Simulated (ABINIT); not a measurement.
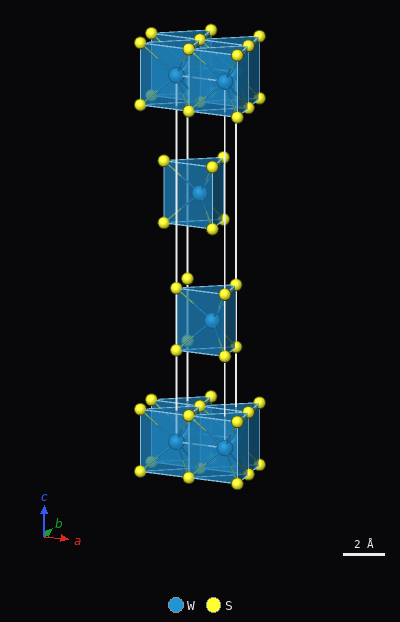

The input geometry (polyhedral view of the cell 3 times as large as that of the calculation, set on its symmetry axes, seen slightly off an axis; polyhedra are completed across the faces of the cell). An atom can appear more than once, as a periodic image.

**WS$_{2}$: geometry relaxation (part 1 of 4)**

The run: geometry relaxation of WS$_{2}$ (R3m, 3 atoms in the cell). Method and program: Kohn-Sham DFT of a periodic cell, r2SCAN, JTH PAW PBE v2.0 (ABINIT 10.8.3).

The structure derives from an entry of the Crystallography Open Database. The run did not end well.

Input file:
```
# Pseudopotentials
pp_dirpath "./"
pseudos "W.GGA_PBE-JTH.xml, S.GGA_PBE-JTH.xml"

# Structure
acell 6.4273633094 6.4273633094 6.4273633094 Angstrom
rprim
     0.2456683906     0.1418367115     0.9589209504
    -0.2456683906     0.1418367115     0.9589209504
     0.0000000000    -0.2836734229     0.9589209504
ntypat 2
znucl 74 16
natom 3
typat 1 2 2
xred
     0.0000000000     0.0000000000     0.0000000000
     0.5810000000     0.5810000000     0.5810000000
     0.7503000000     0.7503000000     0.7503000000
chkprim 0
chksymtnons 0
tolsym 1.0e-6

# Plane-wave basis
ecut 24.0
pawecutdg 46.0
pawovlp -1

# k points
kptopt 1
ngkpt 7 7 7
nshiftk 1
shiftk 0.0 0.0 0.0

# Exchange and correlation
ixc -497498
usekden 1
pawxcdev 0

# Bands and occupations
nband 17
occopt 3
tsmear 0.00183747

# SCF cycle
nstep 100
tolvrs 1.0e-7

# Output
iomode 3
prtwf 0
prtden 0
prteig 0
prtebands 0

# Relaxation
ionmov 22
ntime 60
tolmxf 0.0005
optcell 2
dilatmx 1.08
ecutsm 0.5
```

Hardware: 4 threads of Intel Xeon @ 2.50GHz (Skylake/Cascade Lake), 32 GiB of memory available, shared host.

Run as:
```bash
mpirun --bind-to none -np 4 abinit run.abi > log 2>&1
```

What the program printed:
```
.Version 10.8.3 of ABINIT
 Symmetries : space group R3 m (#160); Bravais hR (rhombohedral)
================================================================================
 Values of the parameters that define the memory need of the present run
     intxc =       0    ionmov =      22      iscf =      17    lmnmax =      18
     lnmax =       6     mgfft =      60  mpssoang =       3    mqgrid =    3001
     natom =       3  nloc_mem =       2    nspden =       1   nspinor =       1
    nsppol =       1      nsym =       6    n1xccc =       1    ntypat =       2
    occopt =       3   xclevel =       2
       mpw =        2556          nfft =      216000          nkpt =          44
Pmy_natom=         1
 PAW method is used; the additional fine FFT grid is defined by:
   mgfftf=        90    nfftf =    729000
================================================================================
================================================================================

--------------------------------------------------------------------------------
------------- Echo of variables that govern the present computation ------------
--------------------------------------------------------------------------------
 -outvars: echo values of preprocessed input variables --------
            acell      1.2145956366E+01  1.2145956366E+01  1.2145956366E+01 Bohr
              amu      1.83850000E+02  3.20660000E+01
          chkprim           0
      chksymtnons           0
          dilatmx      1.08000000E+00
             ecut      2.40000000E+01 Hartree
           ecutsm      5.00000000E-01 Hartree
           ionmov          22
              ixc     -497498
         kptrlatt        7    0    0      0    7    0      0    0    7
          kptrlen      4.17742857E+01
            natom           3
            nband          17
            ngfft          60      60      60
          ngfftdg          90      90      90
             nkpt          44
            nstep         100
             nsym           6
            ntime          60
           ntypat           2
           occopt           3
          optcell           2
        pawecutdg      4.60000000E+01 Hartree
          pawovlp     -1.0000000000E+00
         pawxcdev           0
           prtden           0
        prtebands           0
           prteig           0
          prtkden           1
            prtwf           0
            rprim      2.4566839060E-01  1.4183671150E-01  9.5892095040E-01
                      -2.4566839060E-01  1.4183671150E-01  9.5892095040E-01
                       0.0000000000E+00 -2.8367342290E-01  9.5892095040E-01
          spgroup         160
           tolmxf      5.00000000E-04
           tolsym      1.00000000E-06
           tolvrs      1.00000000E-07
           tsmear      1.83747000E-03 Hartree
            typat      1  2  2
          usekden           1
           useylm           1
           xangst      0.0000000000E+00  0.0000000000E+00  0.0000000000E+00
                      -1.5194780938E-16  3.7342966623E-10  1.0742690000E+01
                       9.2771436933E-17  4.8224490253E-10  1.3873047000E+01
            xcart      0.0000000000E+00  0.0000000000E+00  0.0000000000E+00
                      -2.8713974516E-16  7.0567979647E-10  2.0300741955E+01
                       1.7531260811E-16  9.1131079140E-10  2.6216259361E+01
             xred      0.0000000000E+00  0.0000000000E+00  0.0000000000E+00
                       5.8100000000E-01  5.8100000000E-01  5.8100000000E-01
                       7.5030000000E-01  7.5030000000E-01  7.5030000000E-01
            znucl       74.00000   16.00000

================================================================================

 chkinp: Checking input parameters for consistency.

================================================================================
== DATASET  1 ==================================================================

--- !DatasetInfo
iteration_state: {dtset: 1, }
dimensions: {natom: 3, nkpt: 44, mband: 17, nsppol: 1, nspinor: 1, nspden: 1, mpw: 2556, }
cutoff_energies: {ecut:  24.0, pawecutdg:  46.0, }
electrons: {nelect:   2.60000000E+01, charge:   0.00000000E+00, occopt:   3.00000000E+00, tsmear:   1.83747000E-03, }
meta: {optdriver: 0, ionmov: 22, optcell: 2, iscf: 17, paral_kgb: 0, }
...

 Real(R)+Recip(G) space primitive vectors, cartesian coordinates (Bohr,Bohr^-1):
 R(1)=  2.9838776  1.7227425 11.6470120  G(1)=  0.1675672  0.0967450  0.0286196
 R(2)= -2.9838776  1.7227425 11.6470120  G(2)= -0.1675672  0.0967450  0.0286196
 R(3)=  0.0000000 -3.4454850 11.6470120  G(3)=  0.0000000 -0.1934899  0.0286196
 Unit cell volume ucvol=  3.5922549E+02 bohr^3
 Angles (23,13,12)=  2.84426739E+01  2.84426739E+01  2.84426739E+01 degrees

 Coarse grid specifications (used for wave-functions):

 getcut: wavevector=  0.0000  0.0000  0.0000  ngfft=  60  60  60
         ecut(hartree)=     27.994   => boxcut(ratio)=   2.07507

 Fine grid specifications (used for densities):

 getcut: wavevector=  0.0000  0.0000  0.0000  ngfft=  90  90  90
         ecut(hartree)=     53.654   => boxcut(ratio)=   2.24783

 getcut : COMMENT -
  Note that boxcut > 2.2 ; recall that boxcut=Gcut(box)/Gcut(sphere) = 2
  is sufficient for exact treatment of convolution.
  Such a large boxcut is a waste : you could raise ecut
  e.g. ecut=   67.775296 Hartrees makes boxcut=2

--- Pseudopotential description ------------------------------------------------
- pspini: atom type   1  psp file is ./W.GGA_PBE-JTH.xml
 Pseudopotential format is: paw10
 basis_size (lnmax)=  6 (lmn_size= 18), orbitals=   0   0   1   1   2   2
 Spheres core radius: rc_sph= 2.41188978
 Shapefunction is BESSEL type: shapef(r,l)=aa(1,l)*jl(q(1,l)*r)+aa(2,l)*jl(q(2,l)*r)
 Radius for shape functions =  2.10354610
 Compensation charge density is not taken into account in XC energy/potential

- pspini: atom type   2  psp file is ./S.GGA_PBE-JTH.xml
 Pseudopotential format is: paw10
 basis_size (lnmax)=  4 (lmn_size=  8), orbitals=   0   0   1   1
 Spheres core radius: rc_sph= 1.90380259
 Shapefunction is SIN type: shapef(r)=[sin(pi*r/rshp)/(pi*r/rshp)]**2
 Radius for shape functions =  1.40128485
 Compensation charge density is not taken into account in XC energy/potential

   1.39209700E+03                                ecore*ucvol(ha*bohr**3)
--------------------------------------------------------------------------------

================================================================================

=== [ionmov=22] Limited-memory Broyden-Fletcher-Goldfarb-Shanno method
================================================================================

--- Iteration: ( 1/60) Internal Cycle: (1/1)
--------------------------------------------------------------------------------

---SELF-CONSISTENT-FIELD CONVERGENCE--------------------------------------------

--- !BeginCycle
iteration_state: {dtset: 1, itime: 1, icycle: 1, }
solver: {iscf: 17, nstep: 100, nline: 4, wfoptalg: 10, }
tolerances: {tolvrs: 1.00E-07, }
...

     iter   Etot(hartree)      deltaE(h)  residm     nres2
 ETOT  1  -38.102454086077    -3.810E+01 1.228E+01 1.320E+02
 ETOT  2  -42.625225213230    -4.523E+00 6.615E-02 2.940E+02
 ETOT  3  -42.507326697022     1.179E-01 8.564E-02 6.250E+01
 ETOT  4  -42.487985715657     1.934E-02 1.338E-02 1.363E+01
 ETOT  5  -42.482325508627     5.660E-03 7.584E-03 3.863E-01
 ETOT  6  -42.482824834152    -4.993E-04 2.084E-03 4.932E-01
 ETOT  7  -42.482619318339     2.055E-04 1.660E-03 2.335E-02
 ETOT  8  -42.482625122993    -5.805E-06 2.212E-04 1.798E-03
 ETOT  9  -42.482626068540    -9.455E-07 1.946E-04 1.050E-03
 ETOT 10  -42.482625973948     9.459E-08 4.721E-05 2.690E-04
 ETOT 11  -42.482625944889     2.906E-08 2.915E-05 1.540E-05
 ETOT 12  -42.482625950647    -5.758E-09 9.560E-06 4.285E-07
 ETOT 13  -42.482625951098    -4.503E-10 4.343E-06 2.786E-07
 ETOT 14  -42.482625951035     6.276E-11 1.987E-06 3.553E-08

 At SCF step   14       nres2   =  3.55E-08 < tolvrs=  1.00E-07 =>converged.

Result for kinetic energy density :

--------------------------------------------------------------------------------
 Total kinetic energy density [Ha/Bohr^3]
)     Maximum=    5.1102E-01  at reduced coord.    0.7444    0.7444    0.7444
)     Minimum=    1.3703E-03  at reduced coord.    0.1667    0.1667    0.1667
   Integrated=    1.5817E+01
--------------------------------------------------------------------------------

 Cartesian components of stress tensor (hartree/bohr^3)
  sigma(1 1)= -1.20900726E-04  sigma(3 2)= -3.70796802E-13
  sigma(2 2)= -1.20900730E-04  sigma(3 1)=  0.00000000E+00
  sigma(3 3)= -7.85777459E-05  sigma(2 1)=  0.00000000E+00

--- !ResultsGS
iteration_state: {dtset: 1, itime: 1, icycle: 1, }
comment   : Summary of ground state results
lattice_vectors:
- [  2.9838776,   1.7227425,  11.6470120, ]
- [ -2.9838776,   1.7227425,  11.6470120, ]
- [  0.0000000,  -3.4454850,  11.6470120, ]
lattice_lengths: [  12.14596,   12.14596,   12.14596, ]
lattice_angles: [ 28.443,  28.443,  28.443, ] # degrees, (23, 13, 12)
lattice_volume:   3.5922549E+02
convergence: {deltae:  6.276E-11, res2:  3.553E-08, residm:  1.987E-06, diffor: null, }
etotal    :  -4.24826260E+01
entropy   :   0.00000000E+00
fermie    :   2.92976903E-01
cartesian_stress_tensor: # hartree/bohr^3
- [ -1.20900726E-04,   0.00000000E+00,   0.00000000E+00, ]
- [  0.00000000E+00,  -1.20900730E-04,  -3.70796802E-13, ]
- [  0.00000000E+00,  -3.70796802E-13,  -7.85777459E-05, ]
pressure_GPa:   3.1420E+00
xred      :
- [  0.0000E+00,   0.0000E+00,   0.0000E+00,  W]
- [  5.8100E-01,   5.8100E-01,   5.8100E-01,  S]
- [  7.5030E-01,   7.5030E-01,   7.5030E-01,  S]
cartesian_forces: # hartree/bohr
- [  5.10905415E-18,   1.84991830E-18,  -1.20241619E-02, ]
- [ -2.96641762E-18,  -2.06403144E-19,   6.36644535E-03, ]
- [ -2.14263653E-18,  -1.64351515E-18,   5.65771658E-03, ]
force_length_stats: {min:   5.65771658E-03, max:   1.20241619E-02, mean:   8.01610795E-03, }
...

 Integrated electronic density in atomic spheres:
 ------------------------------------------------
 Atom  Sphere_radius  Integrated_density
    1        2.41189         11.75032131
    2        1.90380          3.62197012
    3        1.90380          3.63760263

---OUTPUT-----------------------------------------------------------------------

 Cartesian coordinates (xcart) [bohr]
  0.00000000000000E+00  0.00000000000000E+00  0.00000000000000E+00
 -2.87139745159042E-16  7.05679796465600E-10  2.03007419551416E+01
  1.75312608110715E-16  9.11310791395095E-10  2.62162593613472E+01
 Reduced coordinates (xred)
  0.00000000000000E+00  0.00000000000000E+00  0.00000000000000E+00
  5.81000000000000E-01  5.81000000000000E-01  5.81000000000000E-01
  7.50300000000000E-01  7.50300000000000E-01  7.50300000000000E-01
 Cartesian forces (fcart) [Ha/bohr]; max,rms= 1.20242E-02 4.91169E-03 (free atoms)
  5.10905415177384E-18  1.84991829795688E-18 -1.20241619296649E-02
 -2.96641761830626E-18 -2.06403143636320E-19  6.36644534682054E-03
 -2.14263653346758E-18 -1.64351515432056E-18  5.65771658284432E-03
 Gradient of E wrt nuclear positions in reduced coordinates (gred)
  1.40045558554770E-01  1.40045558554770E-01  1.40045558554770E-01
 -7.41500654947307E-02 -7.41500654947307E-02 -7.41500654947307E-02
 -6.58954930600390E-02 -6.58954930600391E-02 -6.58954930600391E-02
 Scale of Primitive Cell (acell) [bohr]
  1.21459563664743E+01  1.21459563664743E+01  1.21459563664743E+01
 Real space primitive translations (rprimd) [bohr]
  2.98387755284956E+00  1.72274250904320E+00  1.16470120224565E+01
 -2.98387755284956E+00  1.72274250904320E+00  1.16470120224565E+01
  0.00000000000000E+00 -3.44548501687181E+00  1.16470120224565E+01
 Unitary Cell Volume (ucvol) [Bohr^3]=  3.59225486447107E+02
 Angles (23,13,12)= [degrees]
  2.84426739347091E+01  2.84426739347091E+01  2.84426739312055E+01
 Lengths [Bohr]
  1.21459563663842E+01  1.21459563663842E+01  1.21459563663276E+01
 Stress tensor in cartesian coordinates (strten) [Ha/bohr^3]
 -1.20900726487093E-04  0.00000000000000E+00  0.00000000000000E+00
  0.00000000000000E+00 -1.20900729852486E-04 -3.70796801661781E-13
  0.00000000000000E+00 -3.70796801661781E-13 -7.85777458975050E-05
 Total energy (etotal) [Ha]= -4.24826259510348E+01

--- Iteration: ( 2/60) Internal Cycle: (1/1)
--------------------------------------------------------------------------------

---SELF-CONSISTENT-FIELD CONVERGENCE--------------------------------------------

--- !BeginCycle
iteration_state: {dtset: 1, itime: 2, icycle: 1, }
solver: {iscf: 17, nstep: 100, nline: 4, wfoptalg: 10, }
tolerances: {tolvrs: 1.00E-07, }
...

     iter   Etot(hartree)      deltaE(h)  residm     nres2
 ETOT  1  -42.260744959368    -4.226E+01 5.042E+00 4.689E+01
 ETOT  2  -42.502117897252    -2.414E-01 1.850E-03 4.792E+01
 ETOT  3  -42.478451828534     2.367E-02 1.659E-03 1.122E+01
 ETOT  4  -42.471944843765     6.507E-03 2.143E-03 1.022E+00
 ETOT  5  -42.472980719910    -1.036E-03 1.303E-04 7.256E-01
 ETOT  6  -42.472935264065     4.546E-05 7.557E-05 4.134E-01
 ETOT  7  -42.472832097448     1.032E-04 3.236E-05 8.985E-03
 ETOT  8  -42.472840557605    -8.460E-06 9.305E-06 4.806E-03
 ETOT  9  -42.472839377805     1.180E-06 2.397E-07 5.691E-04
 ETOT 10  -42.472839152429     2.254E-07 1.750E-07 8.034E-05
 ETOT 11  -42.472839165158    -1.273E-08 1.469E-08 9.124E-06
 ETOT 12  -42.472839169207    -4.049E-09 1.105E-08 1.607E-06
 ETOT 13  -42.472839169497    -2.899E-10 8.138E-10 2.446E-07
 ETOT 14  -42.472839169556    -5.969E-11 4.057E-10 8.383E-08

 At SCF step   14       nres2   =  8.38E-08 < tolvrs=  1.00E-07 =>converged.

Result for kinetic energy density :

--------------------------------------------------------------------------------
 Total kinetic energy density [Ha/Bohr^3]
)     Maximum=    5.1917E-01  at reduced coord.    0.5889    0.5889    0.5889
)     Minimum=    1.2986E-03  at reduced coord.    0.1778    0.1667    0.1667
   Integrated=    1.5817E+01
--------------------------------------------------------------------------------

 Cartesian components of stress tensor (hartree/bohr^3)
  sigma(1 1)= -1.32968120E-04  sigma(3 2)= -3.63250340E-13
  sigma(2 2)= -1.32968123E-04  sigma(3 1)=  0.00000000E+00
  sigma(3 3)= -7.79961934E-05  sigma(2 1)=  0.00000000E+00

--- !ResultsGS
iteration_state: {dtset: 1, itime: 2, icycle: 1, }
comment   : Summary of ground state results
lattice_vectors:
- [  2.9947001,   1.7289909,  11.6744679, ]
- [ -2.9947001,   1.7289909,  11.6744679, ]
- [  0.0000000,  -3.4579819,  11.6744679, ]
lattice_lengths: [  12.17583,   12.17583,   12.17583, ]
lattice_angles: [ 28.476,  28.476,  28.476, ] # degrees, (23, 13, 12)
lattice_volume:   3.6268902E+02
convergence: {deltae: -5.969E-11, res2:  8.383E-08, residm:  4.057E-10, diffor: null, }
etotal    :  -4.24728392E+01
entropy   :   0.00000000E+00
fermie    :   2.87777837E-01
cartesian_stress_tensor: # hartree/bohr^3
- [ -1.32968120E-04,   0.00000000E+00,   0.00000000E+00, ]
- [  0.00000000E+00,  -1.32968123E-04,  -3.63250340E-13, ]
- [  0.00000000E+00,  -3.63250340E-13,  -7.79961934E-05, ]
pressure_GPa:   3.3729E+00
xred      :
- [ -5.3578E-03,  -5.3578E-03,  -5.3578E-03,  W]
- [  5.8384E-01,   5.8384E-01,   5.8384E-01,  S]
- [  7.5282E-01,   7.5282E-01,   7.5282E-01,  S]
cartesian_forces: # hartree/bohr
- [ -5.77262085E-19,   6.24266279E-18,   8.29554266E-02, ]
- [ -3.40516671E-18,   8.99702928E-19,  -4.47810823E-02, ]
- [  3.98242879E-18,  -7.14236572E-18,  -3.81743443E-02, ]
force_length_stats: {min:   3.81743443E-02, max:   8.29554266E-02, mean:   5.53036177E-02, }
...

 Integrated electronic density in atomic spheres:
 ------------------------------------------------
 Atom  Sphere_radius  Integrated_density
    1        2.41189         11.75936955
    2        1.90380          3.69540715
    3        1.90380          3.56409632

---OUTPUT-----------------------------------------------------------------------
```

The r2SCAN cell relaxation behind this (3 atoms in its input) was stopped at its time limit on 4 MPI ranks of Intel Xeon Platinum 8259CL (Skylake/Cascade Lake).
